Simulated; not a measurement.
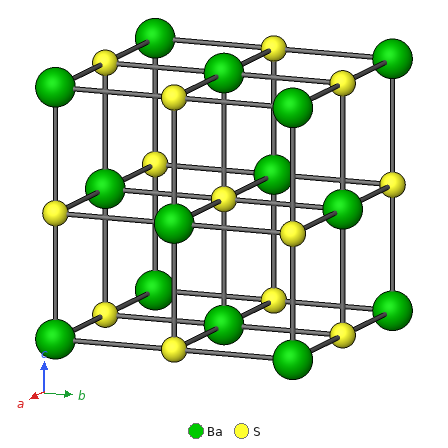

System: BaS, space group Fm-3m (No. 225). The picture shows the conventional cell.

Structure:
```
CELL_PARAMETERS angstrom
0.00000 3.19375 3.19375
3.19375 0.00000 3.19375
3.19375 3.19375 0.00000
ATOMIC_POSITIONS crystal
Ba 0.00000 0.00000 0.00000
S 0.50000 0.50000 0.50000
```

Calculation: volume and cell lengths of one structure relaxed by several density functionals; plane waves with PAW datasets, Γ-centred k mesh. All runs: no spin polarisation.

| setting | value |
| --- | --- |
| occupations | Gaussian |
| smearing width | 0.02 eV |

The space group named is that of the starting cell.

Describe the result: the volume by functional. The cases: PBE; PBE+D3(BJ); LDA.

LDA gives 30.84 Å³/atom, PBE+D3(BJ) 32.16 Å³/atom and PBE 33.21 Å³/atom. The gap on the k mesh, in eV, is 2.234 for PBE, 2.187 for PBE+D3(BJ) and 1.915 for LDA.

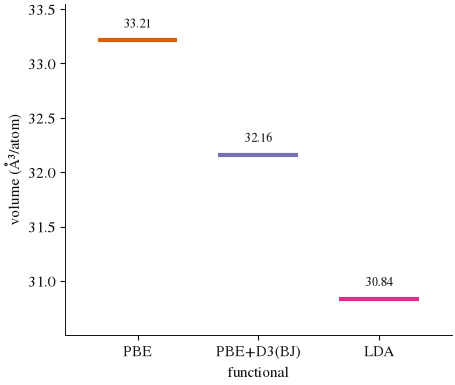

Wall time of the runs with 2 atoms in the input, where recorded: PBE cell relaxation, 6.4 s; PBE+D3(BJ) cell relaxation, 6.8 s; LDA cell relaxation, 8.4 s. They ran on one thread of Arm Neoverse V2. This isn't a like-for-like benchmark. The hosts were shared, and the program was a development build.
